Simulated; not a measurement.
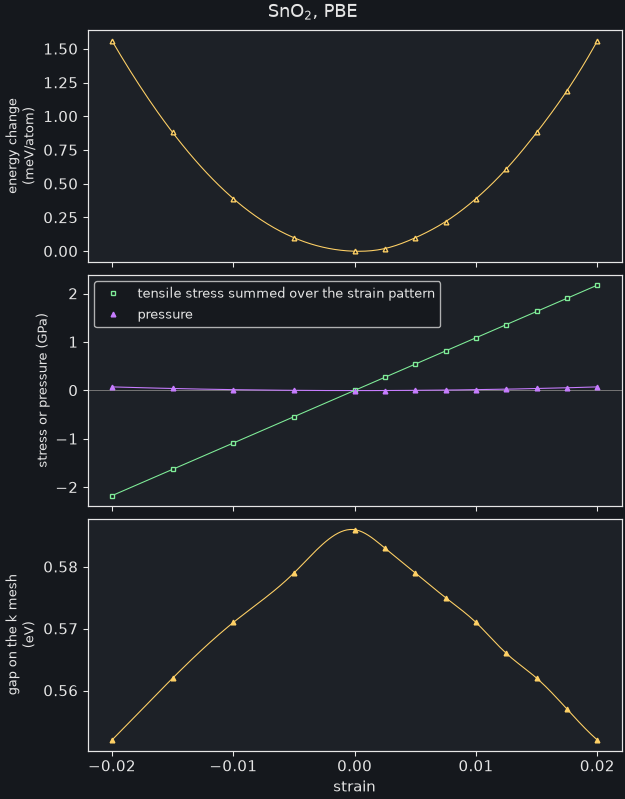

The picture above shows the energy change, tensile stress summed over the strain pattern, pressure and gap on the k mesh against strain for SnO₂, space group Pa-3 (No. 205).

Structure:
```yaml
crystal:
  lattice:
    - [5.16980, 0.00000, 0.00000]
    - [0.00000, 5.16980, 0.00000]
    - [0.00000, 0.00000, 5.16980]
  atoms:
    - { symbol: Sn, position: [0.00000, 0.50000, 0.50000] }
    - { symbol: Sn, position: [0.50000, 0.50000, 0.00000] }
    - { symbol: Sn, position: [0.50000, 0.00000, 0.50000] }
    - { symbol: Sn, position: [0.00000, 0.00000, 0.00000] }
    - { symbol: O, position: [0.33909, 0.16091, 0.83909] }
    - { symbol: O, position: [0.16091, 0.83909, 0.33909] }
    - { symbol: O, position: [0.83909, 0.33909, 0.16091] }
    - { symbol: O, position: [0.66091, 0.66091, 0.66091] }
    - { symbol: O, position: [0.33909, 0.33909, 0.33909] }
    - { symbol: O, position: [0.16091, 0.66091, 0.83909] }
    - { symbol: O, position: [0.83909, 0.16091, 0.66091] }
    - { symbol: O, position: [0.66091, 0.83909, 0.16091] }
```

Method: homogeneous strain of a crystal along one Voigt pattern with engineering shear, fractional coordinates fixed, by plane-wave density functional theory with PAW datasets, free energies less that of the undisturbed cell, pressure positive in compression; scalar-relativistic. Level: PBE, no spin polarisation.

wave cutoff 420 eV; k mesh 8×8×8; occupations Gaussian; smearing width 0.05 eV; k shift (0, 0, 0) (mesh steps); start relaxed; strain pattern (0, 0, 0, 0, 0, 1) (xx yy zz yz xz xy with engineering shear).

The points at strain −0.015, −0.005, 0.01 and 0.02 follow from computed ones by symmetry.

### Where does the curve of the energy change have its lowest point?

The lowest computed point is at strain 0.0000 (0.00 meV/atom), in a single well.

### How does the tensile stress summed over the strain pattern vary with strain?

It rises from −2.174 GPa at strain −0.0200 to 2.174 GPa at 0.0200, and changes sign near 0.0000.

Timing: 9 of the runs behind this (PBE single point; inputs of 12 atoms) needed 12 to 54 s of wall time each (median 47 s), on 4 threads of Intel Xeon at 2.5 GHz (Skylake/Cascade Lake). Launch command: `dft run input.yaml --threads 4 --pin off --max-ram 9216MiB --backend cpu --events-out ev --progress --plain --runs-dir out`. The hosts were shared with other jobs. The program was a development build.
